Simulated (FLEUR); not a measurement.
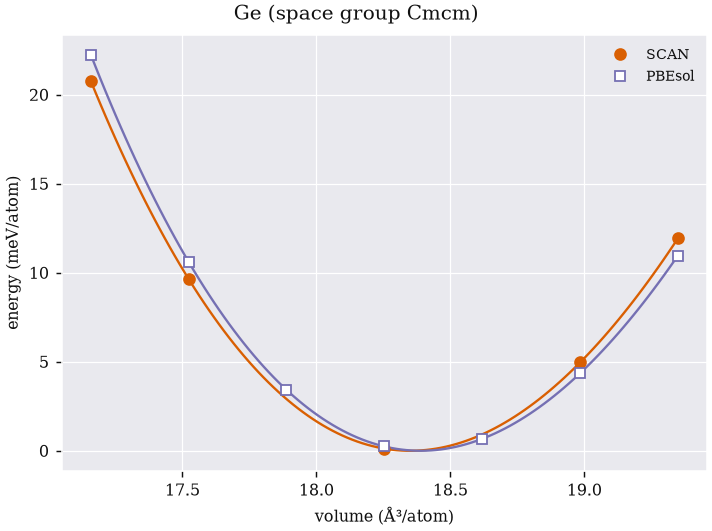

The picture above shows the energy against volume, with one curve for each functional, for Ge (space group Cmcm).

How it was computed, with FLEUR MaX-R8.1 (later development tree): all-electron LAPW DFT, no spin polarisation; energies at scaled volumes of the given cell, shape and fractions fixed, counted from the fit's minimum, third-order Birch-Murnaghan fit. All runs: no spin polarisation.

| setting | value |
| --- | --- |
| k mesh | 10×10×6 |
| occupations | Fermi–Dirac |
| smearing width | 0.05 eV |
| potentials | all electron |

Order the curves by fitted equilibrium volume, smallest first.

Answer. SCAN 18.350, PBEsol 18.389 Å³/atom.

Caveats: the atomic fractions, and in a volume scan the shape, are frozen while scaling, which makes layered, chain and framework solids too stiff.
